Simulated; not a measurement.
# Geometry relaxation of Rh (part 3 of 3)

The same run, continued: Rh (slab, 16 atoms in the cell); DFT PBE, scalar-relativistic, plane waves, PAW, no spin polarisation; cutoff 420 eV, 6×6×1 k-mesh, Gaussian smearing of 0.1 eV. The structure derives from an entry of the Crystallography Open Database. The input holds or restrains some coordinates.

Geometry of the input (Å; fractional positions):
```
5.4164  0.0000  0.0000
0.0000  5.4164  0.0000
0.0000  0.0000  22.7450
Rh 0.2500  0.2500  0.3737
Rh 0.2500  0.7500  0.3737
Rh 0.7500  0.2500  0.3737
Rh 0.7500  0.7500  0.3737
Rh 0.5000  0.5000  0.4579
Rh 0.5000  0.0000  0.4579
Rh 0.0000  0.5000  0.4579
Rh 0.0000  0.0000  0.4579
Rh 0.7500  0.7500  0.5421
Rh 0.7500  0.2500  0.5421
Rh 0.2500  0.7500  0.5421
Rh 0.2500  0.2500  0.5421
Rh 0.0000  0.0000  0.6263
Rh 0.0000  0.5000  0.6263
Rh 0.5000  0.0000  0.6263
Rh 0.5000  0.5000  0.6263
```

## Output, continued
```
  k-point 2: bands = ["-74.8625", "-74.8378", "-74.8166", "-74.7996", "-74.7592", "-74.7470", "-74.7329", "-74.7159", "-74.1808", "-74.1648", "-74.1483", "-74.1312", "-74.1142", "-74.0977", "-74.0810", "-74.0640", "-42.9705", "-42.9417", "-42.9116", "-42.9112", "-42.8928", "-42.8902", "-42.8870", "-42.7676", "-42.7231", "-42.6944", "-42.6885", "-42.6646", "-42.6454", "-42.6274", "-42.5954", "-42.5858", "-42.5842", "-42.5695", "-42.5618", "-42.5341", "-42.5212", "-42.5079", "-42.4277", "-42.4239",
      "-42.2397", "-42.2396", "-42.1877", "-42.1830", "-42.1754", "-42.1633", "-42.1180", "-42.1011", "-42.0188", "-41.9994", "-41.9581", "-41.9408", "-41.9334", "-41.9327", "-41.9284", "-41.9273", "-41.9252", "-41.9183", "-41.8751", "-41.8645", "-41.8644", "-41.8568", "-41.8526", "-41.8499", "-2.5291", "-1.5873", "-1.5193", "-1.3497", "-1.3276", "-1.2435", "-1.1323", "-1.0958", "-1.0958", "-1.0661", "-1.0198", "-0.9622", "-0.6771", "-0.6334", "-0.4536", "-0.3220",
      "-0.3161", "-0.1092", "-0.0406", "-0.0096", "0.0485", "0.1405", "0.1970", "0.2317", "0.2596", "0.6837", "0.8513", "0.8950", "0.9423", "1.0572", "1.2225", "1.2445", "1.3043", "1.3336", "1.4471", "1.4574", "1.4883", "1.5044", "1.5450", "1.6324", "1.7103", "1.8293", "1.8421", "1.8477", "1.8621", "2.0961", "2.3492", "2.3637", "2.3965", "2.4739", "2.5637", "2.5816", "2.9249", "2.9443", "2.9565", "3.0548",
      "3.0727", "3.1080", "3.1255", "3.1285", "3.1486", "3.1556", "3.4218", "3.4830", "3.4940", "3.5985", "3.5986", "3.6659", "3.8843", "3.9237", "4.0140", "4.0309", "4.0429", "4.0882", "4.2332", "4.3111", "4.3343", "4.4633", "4.4634", "4.5056", "4.5095", "4.5886", "4.7390", "4.7536", "4.7894", "5.6135", "6.4108", "7.3339", "7.3690", "7.6770", "7.7033", "8.1843", "8.2164", "8.2389", "8.3083", "9.6342",
      "9.7119", "9.9871", "10.0304", "10.2013"]
  k-point 9: bands = ["-74.8294", "-74.8294", "-74.8294", "-74.8294", "-74.7386", "-74.7386", "-74.7386", "-74.7386", "-74.1563", "-74.1563", "-74.1563", "-74.1563", "-74.0892", "-74.0892", "-74.0892", "-74.0892", "-42.8401", "-42.8401", "-42.8401", "-42.8401", "-42.7769", "-42.7769", "-42.7769", "-42.7769", "-42.7682", "-42.7682", "-42.7682", "-42.7682", "-42.6350", "-42.6350", "-42.6350", "-42.6350", "-42.5839", "-42.5839", "-42.5839", "-42.5839", "-42.5253", "-42.5253", "-42.5253", "-42.5253",
      "-42.0899", "-42.0899", "-42.0899", "-42.0899", "-42.0896", "-42.0896", "-42.0896", "-42.0896", "-42.0288", "-42.0288", "-42.0288", "-42.0288", "-42.0280", "-42.0280", "-42.0280", "-42.0280", "-41.9289", "-41.9289", "-41.9289", "-41.9289", "-41.8598", "-41.8598", "-41.8598", "-41.8598", "-0.9968", "-0.9968", "-0.9968", "-0.9968", "-0.4743", "-0.4743", "-0.4743", "-0.4743", "-0.2832", "-0.2832", "-0.2832", "-0.2832", "-0.0471", "-0.0471", "-0.0471", "-0.0471",
      "0.0748", "0.0748", "0.0748", "0.0748", "0.2323", "0.2323", "0.2323", "0.2323", "0.4190", "0.4190", "0.4190", "0.4190", "0.7332", "0.7332", "0.7332", "0.7332", "1.0325", "1.0325", "1.0325", "1.0325", "1.3231", "1.3231", "1.3231", "1.3231", "2.1360", "2.1360", "2.1360", "2.1360", "2.1939", "2.1939", "2.1939", "2.1939", "2.2087", "2.2087", "2.2087", "2.2087", "2.7182", "2.7182", "2.7182", "2.7182",
      "2.7375", "2.7375", "2.7375", "2.7375", "2.7546", "2.7546", "2.7546", "2.7546", "3.0238", "3.0238", "3.0238", "3.0238", "3.0799", "3.0799", "3.0799", "3.0799", "3.6577", "3.6577", "3.6577", "3.6577", "3.8234", "3.8234", "3.8234", "3.8234", "4.6278", "4.6278", "4.6278", "4.6278", "5.1261", "5.1261", "5.1261", "5.1261", "7.0219", "7.0219", "7.0219", "7.0219", "9.1365", "9.1365", "9.1365", "9.1365",
      "10.7617", "10.7617", "10.7617", "10.7617"]
--- Relaxed structure (4 steps of the walk, 4 accepted, 0 SCFs on fresh bases) ---
  F+E_penalty+E_count = -102437.17735477 eV   max|allowed force component| = 5.498e-3 eV/Å
  atoms:
    - { symbol: Rh, position: [0.25, 0.25, 0.3737090481000001] }
    - { symbol: Rh, position: [0.25, 0.7499999999999999, 0.3737090481000001] }
    - { symbol: Rh, position: [0.7499999999999999, 0.25, 0.3737090481000001] }
    - { symbol: Rh, position: [0.7499999999999999, 0.7499999999999999, 0.3737090481000001] }
    - { symbol: Rh, position: [0.5, 0.5, 0.4579030160000001] }
    - { symbol: Rh, position: [0.5, 0.0, 0.4579030160000001] }
    - { symbol: Rh, position: [0.0, 0.5, 0.4579030160000001] }
    - { symbol: Rh, position: [0.0, 0.0, 0.4579030160000001] }
    - { symbol: Rh, position: [0.7499999999999999, 0.7499999999999999, 0.542064578436816] }
    - { symbol: Rh, position: [0.7499999999999999, 0.25, 0.542064578436816] }
    - { symbol: Rh, position: [0.25, 0.7499999999999999, 0.542064578436816] }
    - { symbol: Rh, position: [0.25, 0.25, 0.542064578436816] }
    - { symbol: Rh, position: [-2.5285808048818612e-18, 1.4756293960297069e-33, 0.6231917167455955] }
    - { symbol: Rh, position: [-2.5285808048818605e-18, 0.5, 0.6231917167455955] }
    - { symbol: Rh, position: [0.5, 2.7379147829948777e-33, 0.6231917167455955] }
    - { symbol: Rh, position: [0.5, 0.5, 0.6231917167455955] }
```

## Trajectory as extended XYZ (Å, eV, eV/Å), 4 frames, from step=1 to step=4
```
16
Lattice="5.4164 0.0000 0.0000 0.0000 5.4164 0.0000 0.0000 0.0000 22.7450" Properties=species:S:1:pos:R:3:forces:R:3 step=1 energy=-102437.10996
Rh    1.3541    1.3541    8.5000    0.0000   0.0000   0.4677
Rh    1.3541    4.0623    8.5000    0.0000   0.0000   0.4677
Rh    4.0623    1.3541    8.5000    0.0000   0.0000   0.4677
Rh    4.0623    4.0623    8.5000    0.0000   0.0000   0.4677
Rh    2.7082    2.7082   10.4150    0.0000   0.0000  -0.3647
Rh    2.7082    0.0000   10.4150    0.0000   0.0000  -0.3647
Rh    0.0000    2.7082   10.4150    0.0000   0.0000  -0.3647
Rh    0.0000    0.0000   10.4150    0.0000   0.0000  -0.3647
Rh    4.0623    4.0623   12.3300    0.0000   0.0000   0.3648
Rh    4.0623    1.3541   12.3300    0.0000   0.0000   0.3648
Rh    1.3541    4.0623   12.3300    0.0000   0.0000   0.3648
Rh    1.3541    1.3541   12.3300    0.0000   0.0000   0.3648
Rh    0.0000    0.0000   14.2450    0.0000   0.0000  -0.4676
Rh    0.0000    2.7082   14.2450    0.0000   0.0000  -0.4676
Rh    2.7082    0.0000   14.2450    0.0000   0.0000  -0.4676
Rh    2.7082    2.7082   14.2450    0.0000   0.0000  -0.4676
16
Lattice="5.4164 0.0000 0.0000 0.0000 5.4164 0.0000 0.0000 0.0000 22.7450" Properties=species:S:1:pos:R:3:forces:R:3 step=2 energy=-102437.15396
Rh    1.3541    1.3541    8.5000    0.0000   0.0000   0.4295
Rh    1.3541    4.0623    8.5000    0.0000   0.0000   0.4295
Rh    4.0623    1.3541    8.5000    0.0000   0.0000   0.4295
Rh    4.0623    4.0623    8.5000    0.0000   0.0000   0.4295
Rh    2.7082    2.7082   10.4150    0.0000   0.0000  -0.6224
Rh    2.7082    0.0000   10.4150    0.0000   0.0000  -0.6224
Rh    0.0000    2.7082   10.4150    0.0000   0.0000  -0.6224
Rh    0.0000    0.0000   10.4150    0.0000   0.0000  -0.6224
Rh    4.0623    4.0623   12.3106    0.0000   0.0000  -0.0781
Rh    4.0623    1.3541   12.3106    0.0000   0.0000  -0.0781
Rh    1.3541    4.0623   12.3106    0.0000   0.0000  -0.0781
Rh    1.3541    1.3541   12.3106    0.0000   0.0000  -0.0781
Rh    0.0000    0.0000   14.1266    0.0000   0.0000   0.2709
Rh    0.0000    2.7082   14.1266    0.0000   0.0000   0.2709
Rh    2.7082    0.0000   14.1266    0.0000   0.0000   0.2709
Rh    2.7082    2.7082   14.1266    0.0000   0.0000   0.2709
16
Lattice="5.4164 0.0000 0.0000 0.0000 5.4164 0.0000 0.0000 0.0000 22.7450" Properties=species:S:1:pos:R:3:forces:R:3 step=3 energy=-102437.17735
Rh    1.3541    1.3541    8.5000    0.0000   0.0000   0.4608
Rh    1.3541    4.0623    8.5000    0.0000   0.0000   0.4608
Rh    4.0623    1.3541    8.5000    0.0000   0.0000   0.4608
Rh    4.0623    4.0623    8.5000    0.0000   0.0000   0.4608
Rh    2.7082    2.7082   10.4150    0.0000   0.0000  -0.4704
Rh    2.7082    0.0000   10.4150    0.0000   0.0000  -0.4704
Rh    0.0000    2.7082   10.4150    0.0000   0.0000  -0.4704
Rh    0.0000    0.0000   10.4150    0.0000   0.0000  -0.4704
Rh    4.0623    4.0623   12.3292    0.0000   0.0000   0.0044
Rh    4.0623    1.3541   12.3292    0.0000   0.0000   0.0044
Rh    1.3541    4.0623   12.3292    0.0000   0.0000   0.0044
Rh    1.3541    1.3541   12.3292    0.0000   0.0000   0.0044
Rh    0.0000    0.0000   14.1745    0.0000   0.0000   0.0054
Rh    0.0000    2.7082   14.1745    0.0000   0.0000   0.0054
Rh    2.7082    0.0000   14.1745    0.0000   0.0000   0.0054
Rh    2.7082    2.7082   14.1745    0.0000   0.0000   0.0054
16
Lattice="5.4164 0.0000 0.0000 0.0000 5.4164 0.0000 0.0000 0.0000 22.7450" Properties=species:S:1:pos:R:3:forces:R:3 step=4 energy=-102437.17736
Rh    1.3541    1.3541    8.5000    0.0000   0.0000   0.4606
Rh    1.3541    4.0623    8.5000    0.0000   0.0000   0.4606
Rh    4.0623    1.3541    8.5000    0.0000   0.0000   0.4606
Rh    4.0623    4.0623    8.5000    0.0000   0.0000   0.4606
Rh    2.7082    2.7082   10.4150    0.0000   0.0000  -0.4705
Rh    2.7082    0.0000   10.4150    0.0000   0.0000  -0.4705
Rh    0.0000    2.7082   10.4150    0.0000   0.0000  -0.4705
Rh    0.0000    0.0000   10.4150    0.0000   0.0000  -0.4705
Rh    4.0623    4.0623   12.3292    0.0000   0.0000   0.0044
Rh    4.0623    1.3541   12.3292    0.0000   0.0000   0.0044
Rh    1.3541    4.0623   12.3292    0.0000   0.0000   0.0044
Rh    1.3541    1.3541   12.3292    0.0000   0.0000   0.0044
Rh    0.0000    0.0000   14.1745    0.0000   0.0000   0.0055
Rh    0.0000    2.7082   14.1745    0.0000   0.0000   0.0055
Rh    2.7082    0.0000   14.1745    0.0000   0.0000   0.0055
Rh    2.7082    2.7082   14.1745    0.0000   0.0000   0.0055
```

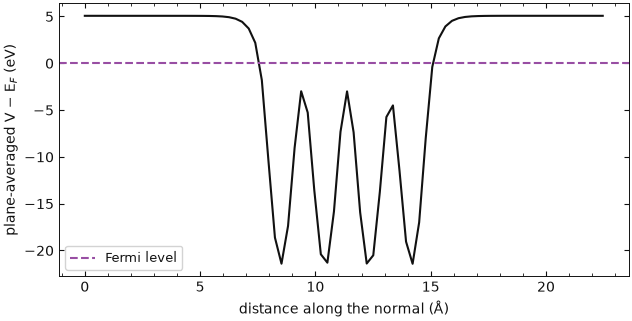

**Figure 1.** Plane average of the electrostatic potential energy of an electron across the cell, from the Fermi level. The vacuum level lies 5.08 eV above the Fermi level.

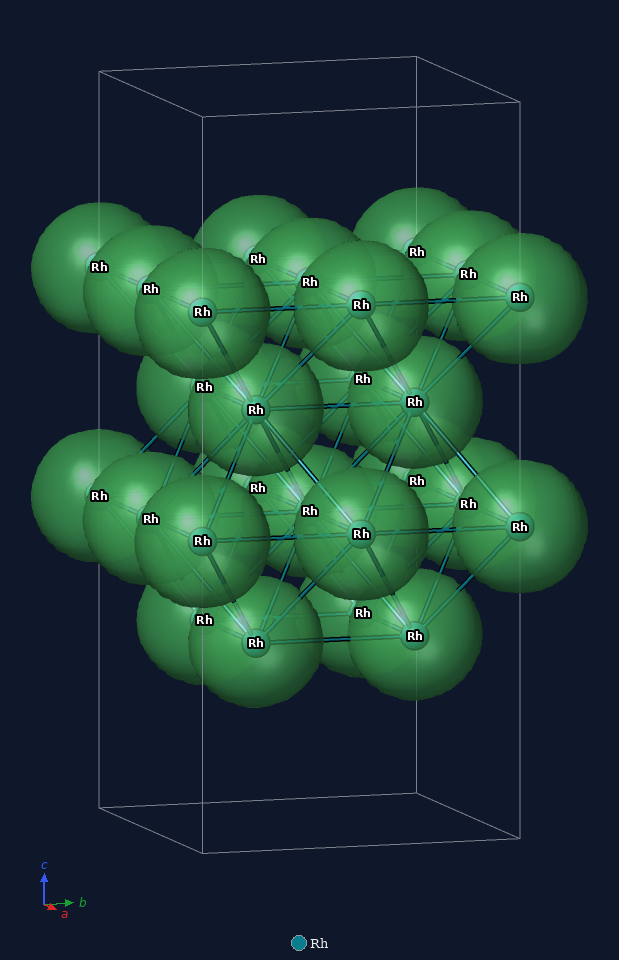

**Figure 2.** Isosurface of the valence pseudo-density at 0.5 e/Å³ (green), seen slightly off an axis. Sticks mark near contacts. At this value the density breaks into separate islands; it holds about 85 % of the electrons treated as valence (semicore included). It is pinched off along the Rh–Rh (2.66 Å) and Rh–Rh (2.71 Å) contacts. On the grid the lowest density along these lines, outside the cores, is 0.39 e/Å³ (Rh–Rh, 2.66 Å) and 0.36 e/Å³ (Rh–Rh, 2.71 Å). The fields are those of the smooth PAW valence density.

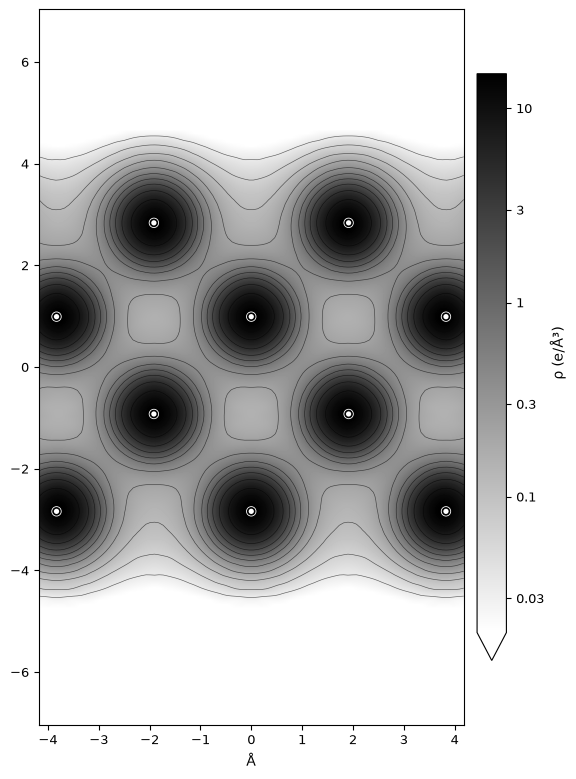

**Figure 3.** Valence charge density (pseudo) on the (11̄0) plane of the calculation cell, a cut from vacuum to vacuum. Circles mark the nuclei in the plane (Rh). Atoms in the plane: Rh. Rh–Rh (2.66 Å): the density is about 0.39 e/Å³ at the midpoint. Rh–Rh (2.71 Å): ρ is about 0.36 e/Å³ halfway. The density dies away to nearly zero in the vacuum.

## Summary

| quantity | value |
| --- | --- |
| outcome | converged under the restraints of the input |
| electrons treated | 272 |
| free energy | −102437.1774 eV |
| work function, top face | 5.08 eV |
| work function, bottom face | 5.07 eV |
| Fermi energy | 3.982 eV |
| gap on the k-point mesh | none (metallic) |
| final volume | 667.28 Å³ |
| work function (upper face) | 5.08 eV |
| largest force (length of the vector) at the end, held atoms and coordinates included | 0.470 eV/Å |
| wall time | 88 s (CPU time 5.7 min) |
| peak memory | 2.5 GiB |

Hardware used: 4 threads of Intel Xeon Platinum 8488C (Sapphire Rapids). The host was shared, and the program was a development build.
